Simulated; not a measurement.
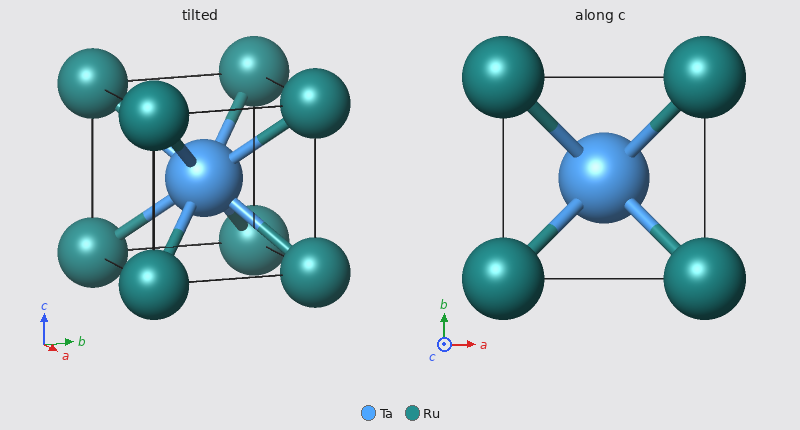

The figure gives a ball-and-stick picture of the atoms, viewed slightly off an axis and along the c axis. One conventional unit cell is outlined, and atoms on its boundary appear in each equivalent place.

Connected in the drawing: Ru–Ta up to 2.84 Å (cut-off distances).

> Which compound is drawn?

TaRu. The cell holds 1 Ta, 1 Ru, counting shared atoms by their share.

> Lattice type?

Primitive cubic.

> What is the Hermann-Mauguin symbol of the space group?

Pm-3m (No. 221), with Ta on 1b and Ru on 1a.

> To which structure type does it belong?

Caesium chloride (CsCl, B2) type.

> How many neighbours does Ta have, and of what kind?

Eight Ru in a cubic arrangement. Some metal-metal contacts may not be counted.

> Is the bonded network molecular, chain-like, layered or three-dimensional?

The bonds build a three-dimensional framework.

The initial geometry was a structure as deposited in the Crystallography Open Database. The cell was then strained or its atoms displaced on purpose. It went into a calculation with the program.

At this level of theory the cell isn't at rest (compressed, at 93 GPa), so its distances can differ from those at equilibrium, the more so the softer the solid.

Run time: the r2SCAN single point behind this (2 atoms in its input) took 8 s on one thread of Intel Xeon Platinum 8488C (Sapphire Rapids), with a peak memory of 0.49 GiB. Launch command: `dft run input.yaml --threads 1 --pin off --max-ram 2560MiB --backend cpu --events-out ev --progress --plain --runs-dir out`. The host was shared, and the program was a development build.
